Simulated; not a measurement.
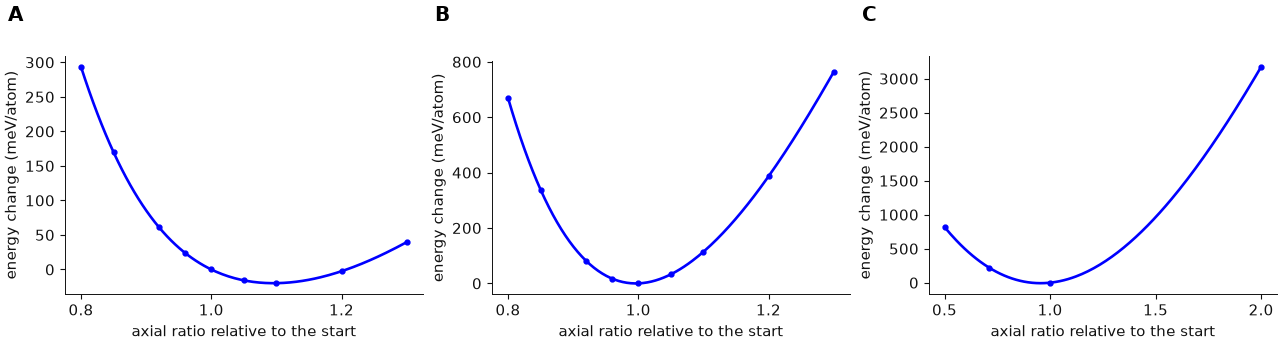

Each panel shows the energy change against relative axial ratio for one of these solids: BN, Fmm2 (No. 42), 9.5 Å³/atom, path axial; NaIO₃, Cmmm (No. 65), 14.8 Å³/atom, path axial; Ta, Fm-3m (No. 225), 18.8 Å³/atom, path trigonal.

How it was computed, with an electronic-structure code: deformation of a crystal at fixed volume, lengths along the axis scaled against those across it, fractional coordinates fixed, by plane-wave density functional theory with PAW datasets, free energies less that of the undisturbed cell, pressure positive in compression; scalar-relativistic. Level: LDA, no spin polarisation.

### Which panel belongs to which solid?

A is NaIO₃ (energy change from −20 meV/atom to 293 meV/atom); B is BN (energy change from 0 meV/atom to 763 meV/atom); C is Ta (energy change from 0 meV/atom to 3173 meV/atom).

For BN, limits of the calculation: reference crystal is not relaxed; the atomic fractions, and in a volume scan the shape, are frozen while scaling, which makes layered, chain and framework solids too stiff.

For NaIO₃, limits of the calculation: no spin polarisation, a magnetic state may lie lower; reference crystal is not relaxed; the atomic fractions, and in a volume scan the shape, are frozen while scaling, which makes layered, chain and framework solids too stiff.

For Ta, limits of the calculation: atoms far too close at some points of the scan; reference crystal is not relaxed.

Timing: 22 of the runs behind this (LDA single point) needed 3.5 to 12 s of wall time each (median 7.1 s), on one thread (processor not recorded). The program was a development build.
